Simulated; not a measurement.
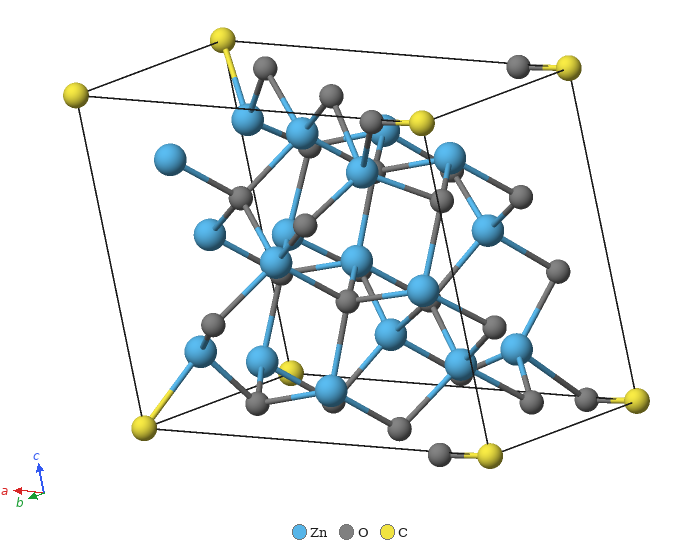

Crystal structure, ball-and-stick style, seen from a general direction. The parallelepiped is the simulation cell. Cell: a = 7.764 Å, b = 7.764 Å, c = 7.764 Å, α = 78.63°, β = 78.63°, γ = 78.63°.

The structure is one of Zn18CO18. Cell content: 18 Zn, 1 C, 18 O, that is 1 formula unit. The C atoms are each bonded to two Zn and one O in a distorted trigonal planar arrangement (about 2.2 Å to Zn, 1.2 Å to O). The bonds build a three-dimensional framework.

Source of the structure: a structure listed in the Materials Project, repeated into a supercell with a point defect put in. The atoms were relaxed in a fixed cell with DFT PBE, scalar-relativistic, plane waves, PAW.

The PBE relaxation behind this (37 atoms in its input) took 5 min of wall time on 4 threads of Arm Neoverse V2, with a peak memory of 2.1 GiB. The host was shared with other jobs. The program was a development build.
